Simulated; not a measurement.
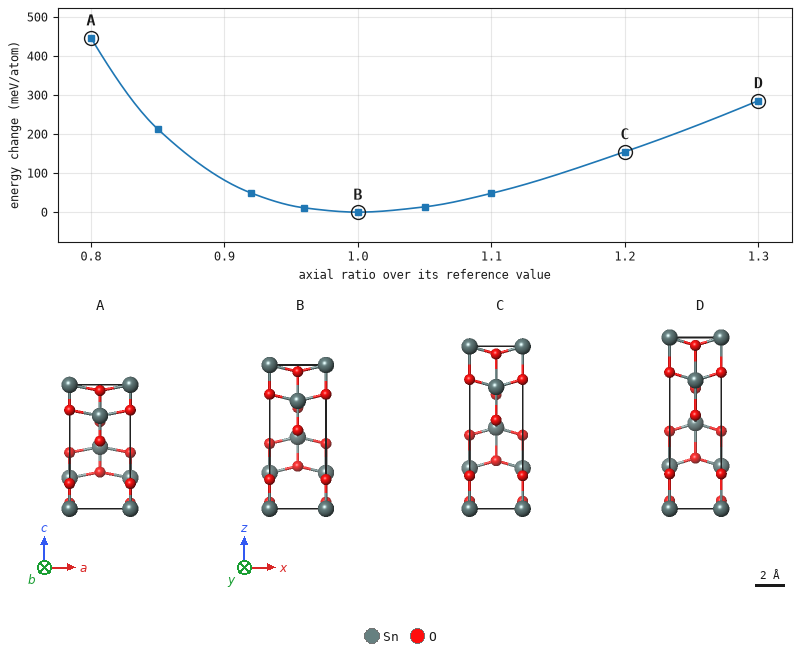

Crystalline SnO2 (I4_1/amd): the ratio of the cell's length along z to its lengths across, counted as 1 for the reference, is changed at fixed volume (a c/a path), with the atoms kept at their fractional coordinates. x, y and z are the Cartesian axes of the input. The lettered frames are marked on the plot. Style: ball-and-stick. Shown: the conventional cell (2 times the calculation's cell), along the b axis. Lengths and directions refer to the drawn axes.

Theory: DFT r2SCAN, scalar-relativistic, plane waves, PAW. Settings: plane-wave cutoff 500 eV; k-point mesh 10 × 10 × 10; occupations gaussian; smearing width 0.05 eV; no spin polarisation. Energies (free energies at the smearing named) are counted from the relaxed crystal.

### Read off the main features of the energy profile.

The lowest computed point lies at the relative ratio 1.00 (0 meV/atom). The end points stand at 447 meV/atom (0.80) and 286 meV/atom (1.30). The distortion keeps the space group I4_1/amd. At the relative ratio 1.30 the cell of the drawing goes a 3.999 → 3.664 Å, b 3.999 → 3.664 Å, c 10.204 → 12.155 Å.

Cost: 9 of the runs behind this (r2SCAN single point; inputs of 6 atoms) took 25 to 35 s of wall time each (median 27 s), on one thread of Intel Xeon at 2.7 GHz. Launch command: `dft run input.yaml --threads 1 --pin off --max-ram 2560MiB --backend cpu --events-out ev --progress --plain --runs-dir out`. The hosts were shared with other jobs. The program was a development build.
